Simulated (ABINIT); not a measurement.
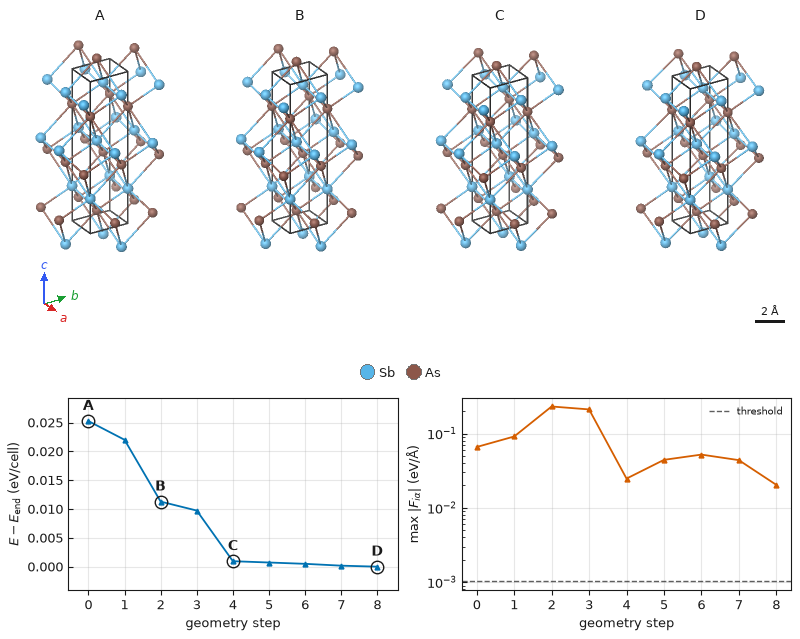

Frames of a relaxation of crystalline SbAs (set up in R3m), marked on the history of the run. The picture is a ball-and-stick view of the conventional cell (3 times the calculation's cell), seen slightly off an axis. Lengths and directions refer to the drawn axes.

The run lets cell and atoms move.

These are results of Kohn-Sham DFT of a periodic cell, PBEsol, PseudoDojo NC SR PBEsol v0.4.1 standard in ABINIT 10.8.3, not measurements.

Input file:
```
# Pseudopotentials
pp_dirpath "./"
pseudos "Sb.upf, As.upf"

# Structure
acell 3*1.0 Angstrom
rprim
     2.0327141219     1.1735880455     3.7165943000
    -2.0327141219     1.1735880455     3.7165943000
     0.0000000000    -2.3471760909     3.7165943000
ntypat 2
znucl 51 33
natom 2
typat 1 2
chkprim 0
chksymtnons 0
tolsym 1.0e-6
xred
   0.7709015900   0.7709015900   0.7709015900
   0.2291004100   0.2291004100   0.2291004100

# Plane-wave basis
ecut 42.0
ecutsm 0.5

# k points
kptopt 1
ngkpt 6 6 6
nshiftk 1
shiftk 0.0 0.0 0.0

# Exchange and correlation
ixc -116133

# Bands and occupations
nband 19
occopt 3
tsmear 0.05 eV

# SCF cycle
nstep 80
tolvrs 1.0e-12

# Output
iomode 3
prteig 0
prtebands 0
prtwf 0
prtden 0

# Relaxation
ionmov 2
optcell 2
ntime 50
tolmxf 2.0e-5
dilatmx 1.08
```

Launched with:
```bash
abinit run.abi > log 2>&1
```

Question: Describe the path.

Answer: The run was cut off at its time limit before it had confirmed the relaxation, so the last structure need not be the relaxed one. The largest moves relative to the cell, 0.038 Å, are those of Sb and As atoms. Largest moves by element: As 0.038 Å, Sb 0.038 Å. The volume changes by −5.2 %, with a = b 4.065 → 4.055 Å (−0.3 %), c 11.150 → 10.623 Å (−4.7 %). Some distances before and after: As–Sb 3.303 → 3.171 Å. The space group stays R3m (No. 160). Over 8 geometry steps the energy falls by 25.3 meV per cell of the calculation. The largest force component goes from 0.066 to 0.02 eV/Å. Pressure: −1.76 GPa at the start and −0.10 GPa at the end. The run took 23 min on 1 thread of Intel(R) Xeon(R) Platinum 8375C CPU @ 2.90GHz (Ice Lake), with other jobs on the host, peak memory 0.16 GiB. From step 0 to 2: volume −4.0 %, energy −14.0 meV per cell of the calculation. From step 2 to 4: Sb and As atoms move most (0.03 Å), volume −1.6 %, energy −10.3 meV per cell of the calculation. From step 4 to 8: volume +0.4 %, energy −0.9 meV per cell of the calculation.
